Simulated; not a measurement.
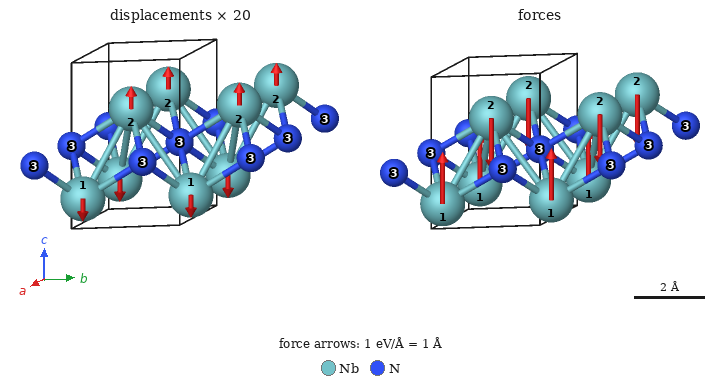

Left: a symmetric starting cell of Nb₂N, with red arrows for the displacements applied to it (without the part that the change of the cell carries along). Right: the displaced structure with the computed forces. Besides, the cell is strained by −8.5 % along c and +0.5 % across it (volume −7.6 %). A ball-and-stick model of the cell of the calculation, repeated 2 × 2 × 1 with one cell outlined, seen slightly off an axis.

Method: DFT PBEsol, scalar-relativistic, plane waves, PAW. Settings: plane-wave cutoff 420 eV; k-point mesh 15 × 15 × 10; occupations gaussian; smearing width 0.1 eV; no spin polarisation.

Question: How do the forces relate to the distortion?

Answer: The Nb atoms are displaced by 0.03 Å relative to the cell: Nb2 0.03 Å along +c. No relaxation follows. The starting cell wasn't computed here and needn't be at equilibrium, so the pressure needn't be due to the change alone. Some distances before and after: Nb–Nb 3.055 → 2.844 Å, Nb–Nb 3.018 → 2.915 Å, N–Nb 2.184 → 2.154 Å. The space group stays P-3m1 (No. 164). The pressure is 10.0 GPa (not all of it need come from the change, since the unchanged cell can be under pressure at this level too). The principal stresses (compression positive) are 29.5 GPa along c and 0.2 GPa across it. The largest forces, 1.5 eV/Å, act on Nb1 and Nb2; on Nb1 it points along +c. The forces point straight back along the displacements (cosine −1.00).

Time and hardware: the PBEsol single point behind this (3 atoms in its input) took 6.5 s of wall time on one thread (processor not recorded). The program was a development build.
